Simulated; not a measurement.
**Geometry relaxation, with input and output: TaN (part 2 of 3)**

Continued. System: TaN (slab, 32 atoms in the cell). Method: DFT PBE+D3(BJ), scalar-relativistic, plane waves, PAW, no spin polarisation; cutoff 420 eV, 4×3×1 k-mesh, Gaussian smearing of 0.1 eV. The structure derives from an entry of the Crystallography Open Database. The input holds or restrains some coordinates. It belongs to a series of runs on one base structure; here: clean slab, lower planes held.

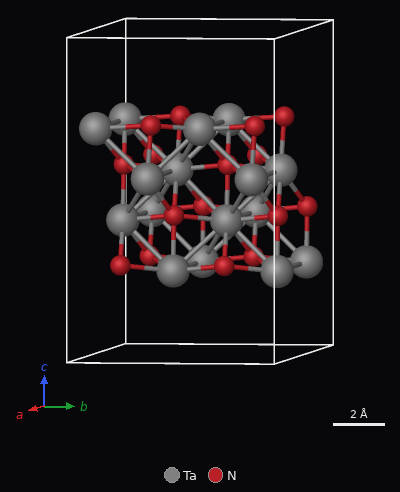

The geometry at step 6 of the log (ball-and-stick view of the cell of the calculation, with the vacuum cut short, seen slightly off an axis).

```
WARN: The output density's exchange-correlation potential varies sharply where the density is thin. Do not read a vacuum level from v_tot or v_xc, or from such a field of the output density. On a cell that repeats whose density bears no net charge and no dipole along the vacuum's axis use v_es (v_loc + v_h of the components); under efield.dipole_correction with no amplitude use v_es + v_field, which holds any external_charges[].barrier, or the levels of the report's work_function block, which leave it out; under a non-zero efield.amplitude the vacuum is tilted and has no level; on a cell that repeats and bears such a dipole with no correction it is tilted too, and efield.dipole_correction with no amplitude gives each side of its ramp a level where efield: is served; in a cell that repeats whose density bears a net charge (total_charge, or a fill off its count) it is curved and has none; of a slab under crystal.periodic whose density bears no net charge use v_es, which has a level on each side, short of where the two are joined; of another it falls or rises all the way out and has none; of a slab beside external_charges read slab_vacuum_level instead, which it has where they leave it neutral. The grid or the basis barely resolves most such structure, and the values can differ between equally converged runs; as a rule a tighter scf.convergence.dr2_threshold does not remove it. Where the density itself ripples (under the LDA too) a higher basis.ecutwfc lessens it. The files hold the spikes' plane waves up to the density's cutoff. Files: v_tot_of_output_density and the like, and their columns of v_z.tsv (output.write_potential); v_xc_of_output_density and the like, and their columns of v_comp_z.tsv (output.write_potential_components). Measured: with its Gaussian average of σ = 0.25 Å subtracted twice, the exchange-correlation potential is over 0.1 eV at 140 of the grid points where the equally averaged density (valence and model cores) is under 1e-3 e/Å³, and 0.181 eV at the most among them, at an averaged density of 6.2e-8 e/Å³. The input density's (outcome.potential() and, of a run that writes arrays, v_tot and v_xc) is over 0.1 eV, so measured, at 4 points of its own thin density, 0.101 eV at the most. See output.write_potential in the manual, Limitations
SCF converged after 4 iterations
Free energy (F): -165089.811473 eV
Harris-Foulkes:  -165089.811473 eV  (|F-HF|=3.12e-8)
Internal energy: -165089.691014 eV  (E = F + TS)
E sigma→0 (E₀):  -165089.751243 eV
Entropy (-TS):   -0.120459 eV (-3.764 meV/atom)
Fermi energy:    4.541570 eV
Dipole field:    D = 0.027687 V/Å  (p = 0.151534 e·Å, saw-weighted, corrected)
Work function:   Φ+ = 3.5987 eV   Φ− = 4.2086 eV
Levels:          The Fermi level and band energies are counted from a zero that moves with the ramp; work functions are not
--- Per-component energies (eV) ---
  E_band       = -5266.187370
  E_kinetic    = 7940.583808
  E_local      = -276130.936586  (includes V_loc(G=0)·N_el)
  E_nonlocal   = 957.657779
  E_hartree    = 134282.901845
  E_xc         = -4455.542000
  E_vxc        = -4485.556745  (∫ρ·V_xc dr)
  E_paw        = -136381.575418  (= ΣΔE_a)
  E_vpaw       = -2114.258840  (= ΣTr[D̂ρ^β])
  E_aug_tail   = 0.003463  (compensation charges beyond the density's cutoff)
  E_efield     = 0.002098  (sawtooth field / dipole correction)
  E_vefield    = 0.543983  (∫n·V_field dr)
  E_ewald      = 108707.493830
  E_disp       = -10.279832  (pairwise vdW)
  E_smearing   = -0.120459  (= −TS)
  E_closure    = 0.000000  (closes the sum)
  Σ components = -165089.811473   (vs F -165089.811473, Δ=0.00e0)
--- Forces (eV/Å), atoms counted from 1 ---
  atom   1  Ta     0.00276546     0.26243289     0.31105839
  atom   2  Ta     0.00276546     0.26243289     0.31105839
  atom   3  Ta     0.00276546     0.26243289     0.31105839
  atom   4  Ta     0.00276546     0.26243289     0.31105839
  atom   5  N     -0.00224797    -0.50165693     0.46107010
  atom   6  N     -0.00224797    -0.50165693     0.46107010
  atom   7  N     -0.00224797    -0.50165693     0.46107010
  atom   8  N     -0.00224797    -0.50165693     0.46107010
  atom   9  Ta     0.00167058     0.17835316    -0.36227012
  atom  10  Ta     0.00167058     0.17835316    -0.36227012
  atom  11  Ta     0.00167058     0.17835316    -0.36227012
  atom  12  Ta     0.00167058     0.17835316    -0.36227012
  atom  13  N     -0.00284456     0.04879246    -0.38160138
  atom  14  N     -0.00284456     0.04879246    -0.38160138
  atom  15  N     -0.00284456     0.04879246    -0.38160138
  atom  16  N     -0.00284456     0.04879246    -0.38160138
  atom  17  Ta     0.00032191     0.01245286    -0.00981053
  atom  18  Ta     0.00032191     0.01245286    -0.00981053
  atom  19  Ta     0.00032191     0.01245286    -0.00981053
  atom  20  Ta     0.00032191     0.01245286    -0.00981053
  atom  21  N      0.00038160    -0.02593235     0.01942788
  atom  22  N      0.00038160    -0.02593235     0.01942788
  atom  23  N      0.00038160    -0.02593235     0.01942788
  atom  24  N      0.00038160    -0.02593235     0.01942788
  atom  25  Ta     0.00032626     0.01952926    -0.02247606
  atom  26  Ta     0.00032626     0.01952926    -0.02247606
  atom  27  Ta     0.00032626     0.01952926    -0.02247606
  atom  28  Ta     0.00032626     0.01952926    -0.02247606
  atom  29  N     -0.00037296     0.00605493    -0.01541220
  atom  30  N     -0.00037296     0.00605493    -0.01541220
  atom  31  N     -0.00037296     0.00605493    -0.01541220
  atom  32  N     -0.00037296     0.00605493    -0.01541220
  max |Σ_I F_I| component: 1.05e-4 eV/Å
--- Band table (eV; the first three rows and the last of 7) ---
  k-point 0: bands = ["-64.0777", "-64.0750", "-64.0389", "-64.0389", "-64.0235", "-64.0185", "-63.9780", "-63.9780", "-63.7902", "-63.7890", "-63.7508", "-63.7508", "-63.6203", "-63.6139", "-63.5805", "-63.5805", "-31.1224", "-31.1222", "-30.9972", "-30.9898", "-30.9134", "-30.9131", "-30.9037", "-30.8500", "-30.8499", "-30.8413", "-30.8296", "-30.7527", "-30.7457", "-30.7350", "-30.7348", "-30.7285", "-30.7284", "-30.6376", "-30.6349", "-30.6348", "-30.5141", "-30.4786", "-30.4783", "-30.4460",
      "-30.4458", "-30.4419", "-30.3400", "-30.3268", "-30.3162", "-30.3001", "-30.2947", "-30.2947", "-30.2082", "-30.1973", "-30.1972", "-30.0837", "-30.0822", "-30.0800", "-30.0800", "-30.0648", "-30.0648", "-30.0506", "-30.0422", "-30.0328", "-30.0085", "-29.9460", "-29.8017", "-29.7718", "-12.6605", "-11.5664", "-11.1919", "-11.1544", "-11.0748", "-11.0743", "-10.9399", "-10.9399", "-10.7531", "-10.2934", "-10.2922", "-10.1734", "-10.1734", "-9.7821", "-9.7269", "-9.7268",
      "-3.9049", "-3.1891", "-3.1887", "-3.1720", "-2.7572", "-2.5385", "-2.5382", "-2.4385", "-2.3180", "-2.3177", "-2.1068", "-1.9777", "-1.8590", "-1.8585", "-1.5537", "-1.5535", "-1.1778", "-0.9780", "-0.9777", "-0.8933", "-0.6099", "-0.5649", "-0.5644", "-0.4811", "-0.3892", "-0.3891", "-0.3878", "-0.1296", "-0.1295", "-0.0497", "0.0021", "0.1661", "0.1805", "0.4014", "0.4804", "0.4807", "0.6278", "0.6489", "0.6676", "0.6984",
      "0.9173", "0.9175", "1.0378", "1.2693", "1.4154", "1.5493", "1.5496", "1.7536", "1.7685", "2.0532", "2.2605", "2.2609", "2.4297", "2.7492", "3.1370", "3.1370", "3.5393", "3.8051", "3.8725", "3.8727", "4.1847", "4.4341", "4.7435", "4.7877", "4.8725", "4.8728", "5.0945", "5.1729", "5.1733", "5.2392", "5.5374", "5.7888", "6.0948", "6.3187", "6.3188", "6.4595", "6.7308", "6.7309", "6.8111", "6.8112",
      "7.0811", "7.1261", "7.4055", "7.4496", "7.4848", "7.4934", "7.5578", "7.5818", "7.7973", "7.8201", "7.8206", "7.9058", "8.0159", "8.0288", "8.0295", "8.1803"]
  k-point 1: bands = ["-64.0770", "-64.0757", "-64.0389", "-64.0389", "-64.0222", "-64.0197", "-63.9780", "-63.9780", "-63.7899", "-63.7894", "-63.7508", "-63.7508", "-63.6187", "-63.6155", "-63.5805", "-63.5805", "-31.1193", "-31.1192", "-30.9879", "-30.9307", "-30.9242", "-30.9135", "-30.9133", "-30.8658", "-30.8469", "-30.8468", "-30.8401", "-30.7788", "-30.7524", "-30.7521", "-30.7199", "-30.7169", "-30.7168", "-30.6903", "-30.6432", "-30.6432", "-30.4728", "-30.4725", "-30.4706", "-30.4563",
      "-30.4436", "-30.4433", "-30.3342", "-30.3223", "-30.3140", "-30.3131", "-30.2968", "-30.2967", "-30.1904", "-30.1903", "-30.1704", "-30.1134", "-30.0886", "-30.0886", "-30.0765", "-30.0613", "-30.0613", "-30.0605", "-30.0388", "-30.0346", "-29.9915", "-29.9590", "-29.7935", "-29.7786", "-12.4053", "-11.7778", "-11.3925", "-11.0728", "-11.0606", "-11.0603", "-10.9409", "-10.9409", "-10.6438", "-10.4289", "-10.1709", "-10.1709", "-10.1598", "-9.8992", "-9.7220", "-9.7219",
      "-3.5793", "-3.2003", "-3.2000", "-3.0774", "-3.0730", "-2.9341", "-2.9341", "-2.5178", "-2.3741", "-2.2894", "-2.2892", "-2.0048", "-2.0048", "-1.7316", "-1.7259", "-1.7259", "-1.3768", "-0.8447", "-0.7728", "-0.7728", "-0.4799", "-0.3978", "-0.3732", "-0.3584", "-0.3583", "-0.2330", "-0.2325", "0.0646", "0.1180", "0.1423", "0.2807", "0.2812", "0.3318", "0.3535", "0.5307", "0.5564", "0.5567", "0.6155", "0.6686", "0.8202",
      "0.8520", "0.9644", "0.9646", "1.1982", "1.2706", "1.2708", "1.4471", "1.8369", "1.8385", "1.8821", "2.7545", "2.8077", "2.8078", "3.0846", "3.2435", "3.2435", "3.5315", "3.6094", "3.7334", "3.7336", "4.2612", "4.3015", "4.5492", "4.5849", "4.5851", "4.6072", "5.2378", "5.2381", "5.2963", "5.3107", "5.3674", "5.8384", "5.9547", "5.9548", "5.9978", "6.2923", "6.4633", "6.4634", "6.4843", "6.8717",
      "6.8718", "7.1635", "7.3645", "7.3974", "7.5678", "7.5678", "7.5806", "7.7036", "7.7586", "7.7803", "7.8946", "8.0399", "8.1318", "8.1320", "8.1956", "8.3133"]
  k-point 2: bands = ["-64.0721", "-64.0697", "-64.0446", "-64.0442", "-64.0168", "-64.0126", "-63.9847", "-63.9839", "-63.7845", "-63.7835", "-63.7566", "-63.7564", "-63.6145", "-63.6090", "-63.5864", "-63.5854", "-31.0296", "-31.0237", "-30.9726", "-30.9503", "-30.8862", "-30.8768", "-30.8635", "-30.8349", "-30.8256", "-30.8169", "-30.8165", "-30.7382", "-30.7304", "-30.7299", "-30.7291", "-30.6654", "-30.6645", "-30.6490", "-30.6447", "-30.6116", "-30.5041", "-30.4970", "-30.4963", "-30.4833",
      "-30.4172", "-30.4139", "-30.4130", "-30.4013", "-30.3374", "-30.3302", "-30.3274", "-30.3116", "-30.1873", "-30.1780", "-30.1701", "-30.1639", "-30.1525", "-30.1232", "-30.1221", "-30.0864", "-30.0765", "-30.0677", "-30.0554", "-30.0410", "-30.0056", "-29.9555", "-29.8937", "-29.8634", "-12.4182", "-11.4337", "-11.2722", "-11.2354", "-11.1183", "-11.0391", "-11.0078", "-10.9434", "-10.6851", "-10.2814", "-10.2638", "-10.2118", "-10.1736", "-9.8207", "-9.7791", "-9.7341",
      "-3.5747", "-2.9656", "-2.9524", "-2.9512", "-2.5958", "-2.5691", "-2.5358", "-2.4503", "-2.1857", "-2.1855", "-2.0223", "-1.8458", "-1.7508", "-1.7331", "-1.5788", "-1.5728", "-1.3084", "-1.1950", "-0.9120", "-0.9061", "-0.7800", "-0.6898", "-0.5753", "-0.5256", "-0.5071", "-0.3079", "-0.2055", "-0.1851", "-0.1370", "-0.1102", "0.0119", "0.0147", "0.2129", "0.4108", "0.4162", "0.5163", "0.5704", "0.6676", "0.6782", "0.8032",
      "0.8661", "0.8820", "1.0454", "1.1032", "1.1073", "1.2090", "1.4313", "1.4503", "2.0977", "2.4486", "2.5995", "2.6757", "2.8850", "2.8925", "3.1854", "3.2306", "3.3702", "3.6710", "3.7245", "3.8432", "3.9867", "4.4839", "4.5929", "4.6300", "4.6501", "4.7876", "4.8332", "4.9938", "5.1171", "5.3078", "5.5970", "5.8807", "5.9063", "5.9656", "6.1291", "6.2659", "6.3738", "6.4295", "6.6154", "6.7743",
      "6.7933", "7.0752", "7.3183", "7.3887", "7.4229", "7.4266", "7.4918", "7.5033", "7.7237", "7.7743", "7.8417", "8.0734", "8.0844", "8.1328", "8.1465", "8.2181"]
  k-point 6: bands = ["-64.0586", "-64.0579", "-64.0574", "-64.0568", "-64.0012", "-64.0000", "-63.9991", "-63.9978", "-63.7707", "-63.7704", "-63.7702", "-63.7698", "-63.6010", "-63.5994", "-63.5983", "-63.5967", "-30.9151", "-30.8984", "-30.8979", "-30.8798", "-30.8519", "-30.8504", "-30.8345", "-30.8256", "-30.8102", "-30.8079", "-30.7859", "-30.7395", "-30.7378", "-30.7137", "-30.7049", "-30.6863", "-30.6446", "-30.6261", "-30.6061", "-30.5847", "-30.5004", "-30.4980", "-30.4962", "-30.4937",
      "-30.4186", "-30.4173", "-30.4158", "-30.4099", "-30.3772", "-30.3714", "-30.3696", "-30.3685", "-30.2352", "-30.2340", "-30.2310", "-30.2294", "-30.1456", "-30.1164", "-30.1048", "-30.0990", "-30.0982", "-30.0941", "-30.0884", "-30.0543", "-30.0148", "-29.9908", "-29.9777", "-29.9642", "-11.9159", "-11.6602", "-11.4484", "-11.2329", "-11.0887", "-11.0627", "-10.9913", "-10.9305", "-10.5535", "-10.4143", "-10.3056", "-10.1443", "-10.0695", "-9.9403", "-9.8437", "-9.7100",
      "-3.0358", "-2.8524", "-2.7254", "-2.6012", "-2.5996", "-2.5159", "-2.4269", "-2.1821", "-2.1497", "-2.1177", "-1.9870", "-1.9711", "-1.6760", "-1.5817", "-1.5550", "-1.5329", "-1.3146", "-1.3015", "-1.1705", "-1.0115", "-0.8594", "-0.7123", "-0.6524", "-0.6046", "-0.6021", "-0.4148", "-0.4057", "-0.2818", "-0.0663", "0.0461", "0.0485", "0.0975", "0.2908", "0.3419", "0.3682", "0.5556", "0.6301", "0.6398", "0.6750", "0.7003",
      "0.7424", "0.8401", "0.9294", "1.0834", "1.1195", "1.1687", "1.2983", "1.4999", "2.4177", "2.5940", "2.7845", "3.0068", "3.0868", "3.2137", "3.2757", "3.2793", "3.5488", "3.5627", "3.6216", "3.7361", "3.8633", "4.1090", "4.3432", "4.3449", "4.3881", "4.4252", "4.4742", "5.0019", "5.5139", "5.5807", "5.5977", "5.7074", "5.7079", "5.7620", "5.9804", "5.9944", "6.1291", "6.3499", "6.4037", "6.5150",
      "6.6830", "6.9044", "6.9270", "7.0147", "7.0897", "7.1288", "7.2100", "7.4612", "7.5159", "7.7164", "7.7281", "7.8551", "8.0028", "8.0045", "8.0208", "8.1414"]
--- Relaxed structure (6 steps of the walk, 6 accepted, 0 SCFs on fresh bases) ---
  F+E_penalty+E_count = -165089.81147283 eV   max|allowed force component| = 2.593e-2 eV/Å
  atoms:
    - { symbol: Ta, position: [0.21596595855000003, 0.9319319171, 0.3631738574] }
    - { symbol: Ta, position: [0.21596595855000006, 0.43193191710000006, 0.3631738574] }
    - { symbol: Ta, position: [0.7159659585499999, 0.9319319171, 0.3631738574] }
    - { symbol: Ta, position: [0.71596595855, 0.43193191710000006, 0.3631738574] }
    - { symbol: N, position: [0.8591591502499998, 0.7183183005, 0.3775766093] }
    - { symbol: N, position: [0.85915915025, 0.2183183005, 0.3775766093] }
    - { symbol: N, position: [0.3591591502499999, 0.7183183005, 0.3775766093] }
    - { symbol: N, position: [0.3591591502499999, 0.21831830050000003, 0.3775766093] }
    - { symbol: Ta, position: [0.07512510875000003, 0.6502502175, 0.4495903685] }
    - { symbol: Ta, position: [0.07512510874999999, 0.1502502175, 0.4495903685] }
    - { symbol: Ta, position: [0.57512510875, 0.6502502175, 0.4495903685] }
    - { symbol: Ta, position: [0.57512510875, 0.1502502175, 0.4495903685] }
    - { symbol: N, position: [0.7183183004999998, 0.43663660100000007, 0.4639931204] }
    - { symbol: N, position: [0.7183183005, 0.9366366010000001, 0.4639931204] }
    - { symbol: N, position: [0.21831830049999998, 0.436636601, 0.4639931204] }
    - { symbol: N, position: [0.21831830050000003, 0.936636601, 0.4639931204] }
    - { symbol: Ta, position: [0.9352137761819161, 0.37032261770269154, 0.5371313873440209] }
    - { symbol: Ta, position: [0.9352137761819161, 0.8703226177026915, 0.5371313873440209] }
    - { symbol: Ta, position: [0.43521377618191615, 0.3703226177026916, 0.5371313873440209] }
    - { symbol: Ta, position: [0.43521377618191615, 0.8703226177026915, 0.5371313873440209] }
    - { symbol: N, position: [0.577949670178486, 0.1557011568498004, 0.5510455762353964] }
    - { symbol: N, position: [0.5779496701784859, 0.6557011568498003, 0.5510455762353964] }
    - { symbol: N, position: [0.07794967017848596, 0.1557011568498004, 0.5510455762353964] }
    - { symbol: N, position: [0.07794967017848586, 0.6557011568498003, 0.5510455762353964] }
    - { symbol: Ta, position: [0.7902192825756776, 0.08037671797338701, 0.6226271537951436] }
    - { symbol: Ta, position: [0.7902192825756778, 0.580376717973387, 0.6226271537951436] }
    - { symbol: Ta, position: [0.29021928257567775, 0.080376717973387, 0.6226271537951436] }
    - { symbol: Ta, position: [0.2902192825756777, 0.5803767179733871, 0.6226271537951436] }
    - { symbol: N, position: [0.444911049426154, 0.8897919422105864, 0.6345722361533749] }
    - { symbol: N, position: [0.444911049426154, 0.38979194221058655, 0.6345722361533749] }
    - { symbol: N, position: [0.944911049426154, 0.8897919422105866, 0.6345722361533749] }
    - { symbol: N, position: [0.944911049426154, 0.38979194221058655, 0.6345722361533749] }
```

A run of the PBE+D3(BJ) relaxation behind this (32 atoms in its input) took 2.4 min of wall time on 4 threads of Intel Xeon 6975P-C (Granite Rapids), with a peak memory of 3.6 GiB. Launch command: `dft run input.yaml --threads 4 --pin off --max-ram 10240MiB --backend cpu --events-out ev --progress --plain --runs-dir out`. The host was shared, so the time is rough. The program was a development build.
